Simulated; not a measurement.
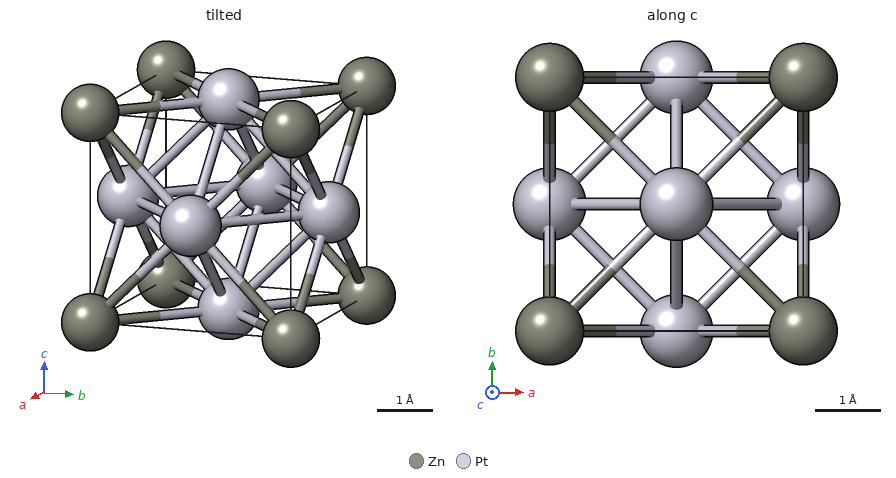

The structure above is drawn in ball-and-stick style and viewed slightly off an axis and along the c axis. The conventional unit cell is outlined; an atom on or near a face, edge or corner is repeated at each equivalent position.

ZnPt3, Cu₃Au (L1₂) type, space group Pm-3m (No. 221), a = 3.929 Å, b = 3.929 Å, c = 3.929 Å, α = 90.00°, β = 90.00°, γ = 90.00°. The initial geometry was a structure as deposited in the Crystallography Open Database. Earlier steps of the study may have refined or changed the cell and positions. It went into a calculation with the program.

This one geometry was computed with an electronic-structure code (DFT, plane waves, PAW) at four levels of theory: PBE, PBE with spin-orbit coupling, PBEsol and r2SCAN.

Question: Which level gives the highest pressure at this volume, and what does that say about its equilibrium volume?

Answer: Highest: PBE (0.0 GPa) and PBE with spin-orbit coupling (0.0 GPa), which points to the largest equilibrium volume. Lowest, with the smallest volume: PBEsol (-9.2 GPa). Levels within 0.5 GPa of each other can't be told apart.

Question: How does the band gap change with the level of theory?

Answer: All levels give a metal.

Question: Collect the results in a table.

Answer:
| level | cutoff (eV) | k-mesh of the run's cell | gap (eV) | pressure (GPa) |
| --- | --- | --- | --- | --- |
| PBE | 420 | 12×12×12 | metal | 0.0 |
| PBE with spin-orbit coupling | 420 | 12×12×12 | metal | 0.0 |
| PBEsol | 420 | 12×12×12 | metal | -9.2 |
| r2SCAN | 500 | 12×12×12 | metal | -5.7 |

Gaps are taken on the k-mesh, the band path or extra points of each run.

Wall times with 4 atoms in the input: PBE single point, 59 s; PBEsol single point, 60 s; r2SCAN single point, 1.7 min; PBE single point with spin-orbit coupling, 2.9 min. They ran on one thread of Arm Neoverse V1. Launch command: `dft run input.yaml --threads 1 --pin off --max-ram 2560MiB --backend cpu --events-out ev --progress --plain --runs-dir out`. This isn't a like-for-like benchmark. The hosts were shared, and the program was a development build.
